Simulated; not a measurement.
# A series of single points on W

System: W (P4/nmm, 2 atoms in the cell).
Method: DFT r2SCAN, scalar-relativistic, plane waves, PAW, no spin polarisation.

The 6 runs differ only in the geometry, by a shift of atoms along one path in a fixed cell. The shift s is measured from run 4: W1 moves along the Cartesian direction (−1.00, 0.00, 0.00), and W2 with it in fixed proportion. The structure derives from an entry of the Crystallography Open Database.

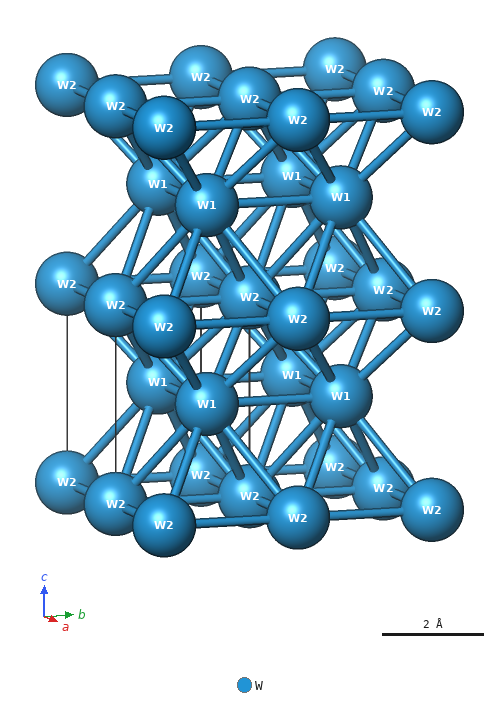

Figure 1. The structure of run 4 (ball-and-stick view of the cell of the calculation, repeated 2 × 2 × 2, seen slightly off an axis; atoms are numbered from 1 in the order of the input). An atom can appear more than once, as a periodic image.

**Input of run 4**
```yaml
crystal:
  lattice:
    - [0.0, -2.0085763245, -2.0085763245]
    - [0.0, 2.0085763245, -2.0085763245]
    - [4.0171526489, 0.0, 0.0]
  atoms:
    - { symbol: W, position: [0.5, 0.5, 0.5186699403] }
    - { symbol: W, position: [0.0, 0.0, -0.0186699403] }
basis:
  ecutwfc: 500
kpoints:
  mp_grid: { grid: [22, 22, 16] }
hamiltonian:
  xc: r2scan
scf:
  occupations: { method: gaussian, width: 0.15 }
output:
  forces: true
  stress: true
  eigenvalues: true
```

Command:
```bash
dft run input.yaml --threads 2 --pin off --max-ram 5120MiB --backend cpu --events-out ev --progress --plain --runs-dir out
```

Run 5 differs from it as follows:
```diff
-    - { symbol: W, position: [0.5, 0.5, 0.5186699403] }
-    - { symbol: W, position: [0.0, 0.0, -0.0186699403] }
+    - { symbol: W, position: [0.5, 0.5, 0.5093349701] }
+    - { symbol: W, position: [0.0, 0.0, -0.0093349701] }
```

**Results, with one run withheld**

```tsv
run	shift s of W1 (Å)	free energy per atom, from the lowest run given (meV)	pressure (GPa)	force along the path (eV/Å)
1	−0.1500	526.55	24.38	9.813
2	−0.1125	356.27	17.08	8.356
3	−0.0375	95.17	6.43	5.692
4	0.0000	0.00	2.91	4.354
5	0.0375	?	?	?
6	0.2250	213.06	11.09	−6.930
```

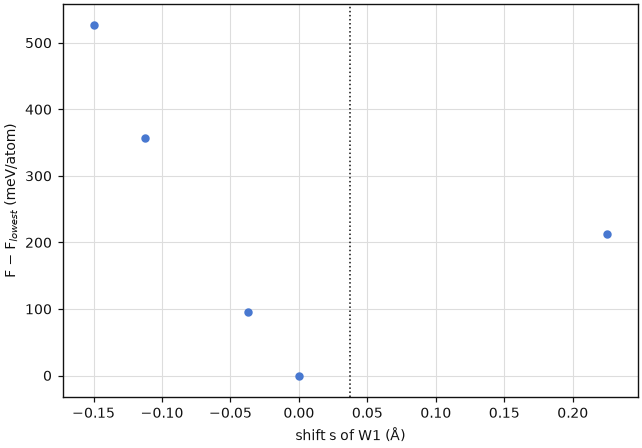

Figure 2. Free energy per atom of the runs given; the dotted line marks run 5.

Fit the runs given and predict run 5.

A cubic polynomial in the coordinate, fitted to the 5 runs given, misses them by at most 2.29 meV per atom. With x = s + 0.0150, it reads F = 34.363 − 2364.6 x + 10709 x² + 9355 x³ (meV per atom). At run 5 it gives −58.91 meV per atom, and the run itself gives −63.83. The slope of the fit gives a force −dF/ds of 2.326 eV/Å along the path (summed over the atoms that move), and the printed forces give 2.363 eV/Å. The fit has its minimum at s = 0.0829 Å. The fit misses that run by 4.92 meV per atom.

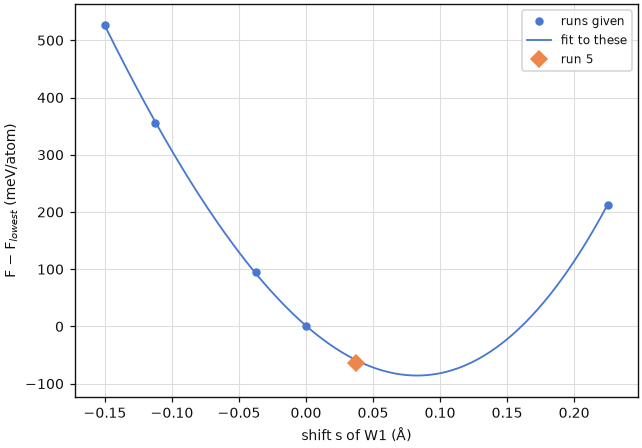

Figure 3. The fit and the withheld run.

**Output, shortened to warnings, some set-up lines, iterations and results (run 5)**
```
Basis set: ecut = 500 eV, 823 PW (Γ), exchange–correlation on 96×96×120 points (64 copies of the dense FFT grid, shifted against one another)
Symmetry: 16 space group operations
k-points: 702 of 7744
Initial density: superposition of atomic densities (neutral atoms: chi_scale 0, normalization atom), corrected by the library's trained network
[...]
SCF iter   1: F=—  HF=-20793.422603 eV  |F-HF|=—  |Δ(HF+E_count)|=         —  Δρ=6.72e-3  dr2=8.12e-3  dr2_τ=8.89e-2  ethr=1.77e-3  ⟨swp⟩=5.0  Hψ=56012  notcnv=0
SCF iter   2: F=—  HF=-20793.448283 eV  |F-HF|=—  |Δ(HF+E_count)|=   2.57e-2  Δρ=4.05e-3  dr2=2.52e-3  dr2_τ=2.59e-4  ethr=2.90e-5  ⟨swp⟩=2.0  Hψ=22648  notcnv=0
SCF iter   3: F=—  HF=-20793.448782 eV  |F-HF|=—  |Δ(HF+E_count)|=   4.99e-4  Δρ=4.50e-4  dr2=4.06e-5  dr2_τ=1.30e-5  ethr=8.98e-6  ⟨swp⟩=2.6  Hψ=20475  notcnv=0
SCF iter   4: F=—  HF=-20793.448787 eV  |F-HF|=—  |Δ(HF+E_count)|=   4.40e-6  Δρ=1.82e-4  dr2=9.22e-6  dr2_τ=1.19e-6  ethr=1.45e-7  ⟨swp⟩=2.4  Hψ=19907  notcnv=0
SCF iter   5: F=—  HF=-20793.448787 eV  |F-HF|=—  |Δ(HF+E_count)|=   9.52e-7  Δρ=9.14e-5  dr2=5.23e-6  dr2_τ=2.17e-7  ethr=3.29e-8  ⟨swp⟩=2.1  Hψ=19518  notcnv=0
SCF iter   6: F=—  HF=-20793.448786 eV  |F-HF|=—  |Δ(HF+E_count)|=   1.13e-6  Δρ=1.29e-5  dr2=1.17e-7  dr2_τ=3.41e-9  ethr=1.87e-8  ⟨swp⟩=2.0  Hψ=16809  notcnv=0
SCF iter   7: F=-20793.448786 eV  HF=-20793.448786 eV  |F-HF|=7.86e-10  |Δ(HF+E_count)|=   1.53e-8  Δρ=1.76e-6  dr2=1.51e-9  dr2_τ=7.67e-11  ethr=3.57e-10  ⟨swp⟩=5.3  …
SCF 1 converged in 7 iterations: F = -20793.448786 eV  dr2 = 1.51e-9
SCF converged after 7 iterations
Free energy (F): -20793.448786 eV
Harris-Foulkes:  -20793.448786 eV  (|F-HF|=7.86e-10)
Internal energy: -20793.422370 eV  (E = F + TS)
E sigma→0 (E₀):  -20793.435578 eV
Entropy (-TS):   -0.026417 eV (-13.208 meV/atom)
Fermi energy:    21.466718 eV
--- Per-component energies (eV) ---
  E_band       = -204.367430
  E_kinetic    = 900.785408
  E_local      = -1236.668029  (includes V_loc(G=0)·N_el)
  E_nonlocal   = 3.005417
  E_hartree    = 443.507689
  E_xc         = -497.414509
  E_vxc        = -519.052671  (∫ρ·V_xc dr)
  E_paw        = -17186.361819  (= ΣΔE_a)
  E_vpaw       = -266.371667  (= ΣTr[D̂ρ^β])
  E_aug_tail   = -0.000097  (compensation charges beyond the density's cutoff)
  E_vtau       = 26.918940  (kinetic-family band-sum trace: ∫τ·v_τ [+ j·A + Jᵃ·Aᵃ] dr)
  E_ewald      = -3219.100533
  E_core_change = -1.175898  (= ΣΔE_core)
  E_smearing   = -0.026417  (= −TS)
  E_closure    = 0.000000  (closes the sum)
  Σ components = -20793.448786   (vs F -20793.448786, Δ=0.00e0)
--- Forces (eV/Å), atoms counted from 1 ---
  atom   1  W     -1.18160382     0.00000000     0.00000000
  atom   2  W      1.18160382    -0.00000000     0.00000000
  max |Σ_I F_I| component: 2.22e-16 eV/Å
--- Stress (GPa, compression-positive) ---
       -1.636925      -0.000000       0.000000
       -0.000000       1.869797       0.000000
        0.000000       0.000000       1.869797
  P = ⅓ Tr σ = 0.7009 GPa (7.009 kbar)
```

Notes: Spin–orbit coupling is left out, which matters for W.

Time and hardware: 6 timed runs behind this (r2SCAN single point; inputs of 2 atoms) took 9.6 to 16 s of wall time each (median 12 s), on 2 threads of virtual AMD Turin (Zen 5). The hosts were shared, and the program was a development build.
